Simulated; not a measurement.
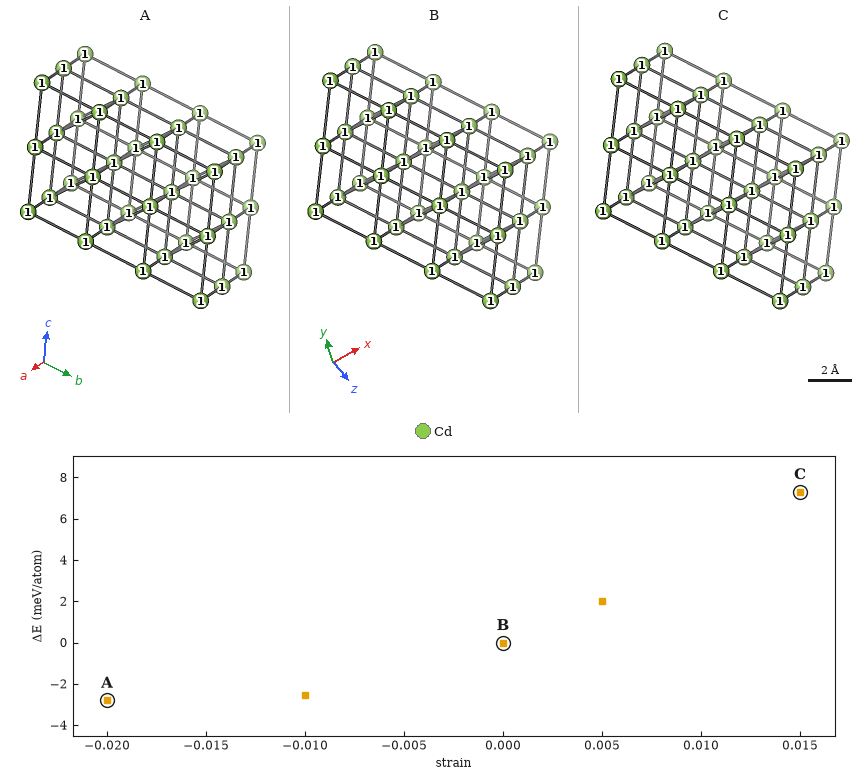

A scan of solid Cd (Im-3m): the cell is strained equally along x and y, with the atoms kept at their fractional coordinates. x, y and z are the Cartesian axes of the input. The lettered frames are marked on the plot. The picture is a ball-and-stick view of the cell of the calculation, repeated 2 × 3 × 2 with one cell outlined, seen slightly off an axis.

Computed with DFT r2SCAN, scalar-relativistic, plane waves, PAW. (plane-wave cutoff 500 eV; k-point mesh 18 × 18 × 18; occupations gaussian; smearing width 0.15 eV; no spin polarisation). Energies (free energies at the smearing named) are counted from the cell as listed in its source, which wasn't relaxed.

Read off the main features of the energy profile.

Of the computed points the lowest is at the strain −0.02, −2.8 meV/atom. The unrelaxed reference is under a pressure of −1.3 GPa, which tilts the curve. The distortion takes the space group from Im-3m to I4/mmm. At the strain −0.02 the cell of the drawing goes a 3.091 → 3.049 Å, b 3.091 → 3.049 Å, c 3.091 → 3.049 Å, α 109.5° → 110.0°, β 109.5° → 110.0°, γ 109.5° → 108.4°.

The computed points:

```tsv
strain	ΔE (meV/atom)
−0.020	−2.8
−0.010	−2.5
0.000	0.0
0.005	2.0
0.015	7.3
```

Run times: 4 of the runs behind this (r2SCAN single point) needed 3.6 to 11 s of wall time each, on one thread (processor not recorded). The program was a development build.
